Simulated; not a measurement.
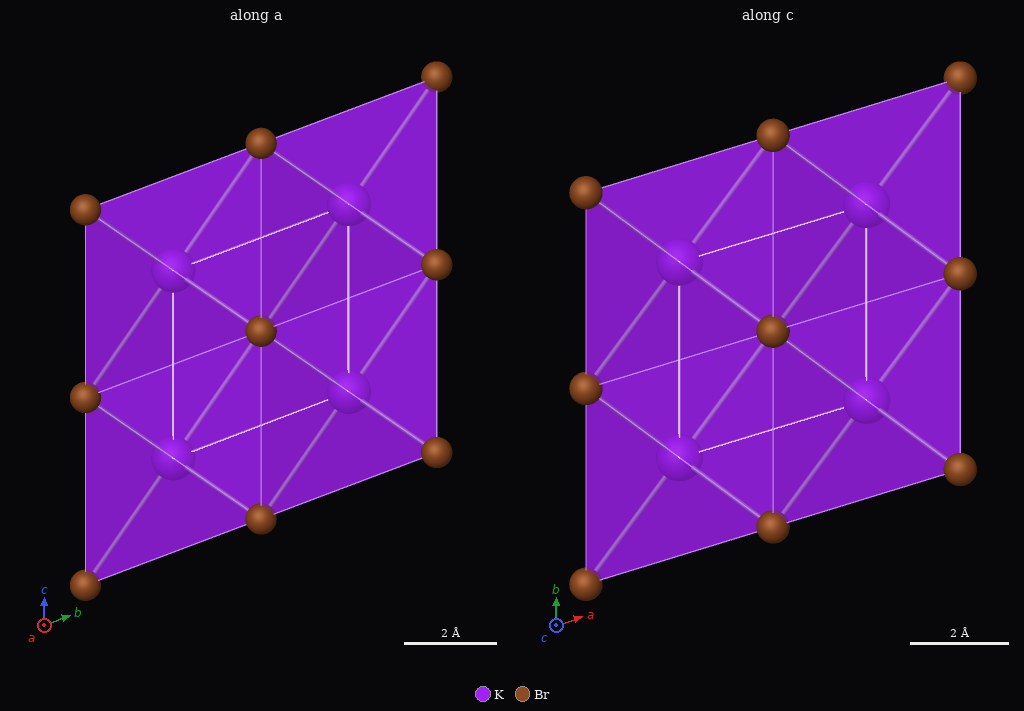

Polyhedral representation of a periodic structure, projected along the a axis and along the c axis. Lines trace the edges of the simulation cell. Some atoms of the next cells are drawn as well.

Input deck:
```yaml
crystal:
  lattice:
    - [0.0, 3.391275, 3.2431125]
    - [3.391275, 0.0, 3.2431125]
    - [3.391275, 3.391275, 0.0]
  atoms:
    - { symbol: K, position: [0.0, 0.0, 0.0] }
    - { symbol: Br, position: [0.5, 0.5, 0.5] }
basis:
  ecutwfc: 420
kpoints:
  mp_grid: { grid: [6, 6, 6] }
hamiltonian:
  xc: lda
scf:
  occupations: { method: gaussian, width: 0.05 }
output:
  forces: true
  stress: true
  eigenvalues: true
  write_density: true
  write_potential: true
  elf: true
  volumetric_format: npy
```
Run as:
```sh
dft run input.yaml --threads 1 --pin off --max-ram 1228MiB --backend cpu --events-out ev --progress --plain --runs-dir out
```

Method: DFT LDA, scalar-relativistic, plane waves, PAW; an energy cutoff of 420 eV, k-mesh 6×6×6, Gaussian smearing of 0.05 eV, no spin polarisation.

Is the electronic structure metallic or gapped?

Answer. An insulator at this level, with a gap of 3.93 eV on the k-mesh (the true edges may lie between mesh points, so the gap can be somewhat smaller).

How far is the cell from zero pressure?

Answer. The computed pressure is -1.9 GPa (stretched: it would shrink).

The cell started as a structure as deposited in the Crystallography Open Database. The cell was then strained or its atoms displaced on purpose. It went into a calculation with the program.

Time and hardware: the LDA single point behind this (2 atoms in its input) needed 1.7 s on one thread (processor not recorded). The program was a development build.
